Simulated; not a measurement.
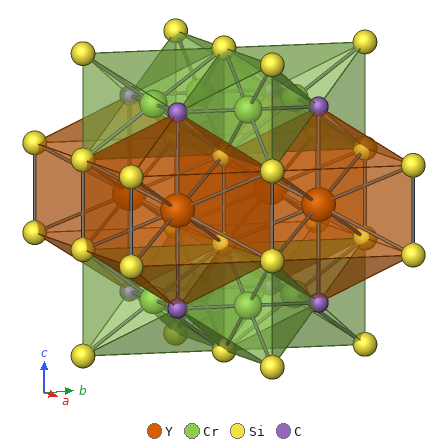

System: YCr₂Si₂C, space group P4/mmm (No. 123). The picture shows the cell.

The given structure:
```
CELL_PARAMETERS angstrom
3.96542 0.00000 0.00000
0.00000 3.96542 0.00000
0.00000 0.00000 5.25687
ATOMIC_POSITIONS crystal
Y 0.00000 0.00000 0.50000
Cr 0.00000 0.50000 0.00000
Cr 0.50000 0.00000 0.00000
Si 0.50000 0.50000 0.27101
Si 0.50000 0.50000 0.72899
C 0.00000 0.00000 0.00000
```

Input of one of the runs behind the figure:
```
crystal:
  lattice:
    - [3.965421, 0.0, 0.0]
    - [0.0, 3.965421, 0.0]
    - [0.0, 0.0, 5.256871]
  atoms:
    - { symbol: "Y", position: [0.0, 0.0, 0.5] }
    - { symbol: Cr, position: [0.0, 0.5, 0.0], spin: 3.0 }
    - { symbol: Cr, position: [0.5, 0.0, 0.0], spin: 3.0 }
    - { symbol: Si, position: [0.5, 0.5, 0.271013] }
    - { symbol: Si, position: [0.5, 0.5, 0.728987] }
    - { symbol: C, position: [0.0, 0.0, 0.0] }
basis:
  ecutwfc: 500
kpoints:
  mp_grid: { grid: [10, 10, 8] }
hamiltonian:
  xc: r2scan
scf:
  occupations: { method: gaussian, width: 0.1 }
  lower_state_search: "off"
output:
  forces: true
  stress: true
  eigenvalues: true
  populations: true
magnetization:
  spin_polarized: true
```

Run as:
```bash
dft run input.yaml --threads 1 --pin off --max-ram 2560MiB --backend cpu --events-out ev --progress --plain --runs-dir out
```

Calculation: several magnetic starts of one crystal ranked at fixed atoms, signs over the magnetic atoms (u up, d down); plane-wave DFT of a periodic cell. Level: r2SCAN.

```
                setting        value
            cell charge          0 e
exact exchange fraction            0
             potentials  PAW default
            wave cutoff       500 eV
                 k mesh      10x10x8
        occupation rule     Gaussian
       occupation width       0.1 eV
```

Predict the energy above the lowest of each magnetic start. The cases: non-magnetic; ferromagnetic.

Among these starts the lowest is ferromagnetic; non-magnetic is 47.5 meV/atom higher.

| magnetic start | energy above the lowest (meV/atom) | largest site moment (μB) | final order |
| --- | --- | --- | --- |
| non-magnetic | 47.5 | 0.000 | non-magnetic |
| ferromagnetic | 0.0 | 1.195 | ferromagnetic |

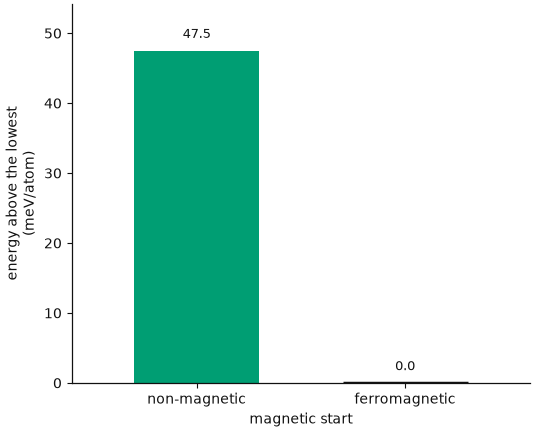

Caveats: not tested for a lower state; the state may not be the lowest.

Of two timed runs behind this (r2SCAN single point; inputs of 6 atoms), the shorter took 41 s of wall time and the longer 2.7 min, on one thread of Arm Neoverse V1. The hosts were shared, and the program was a development build.
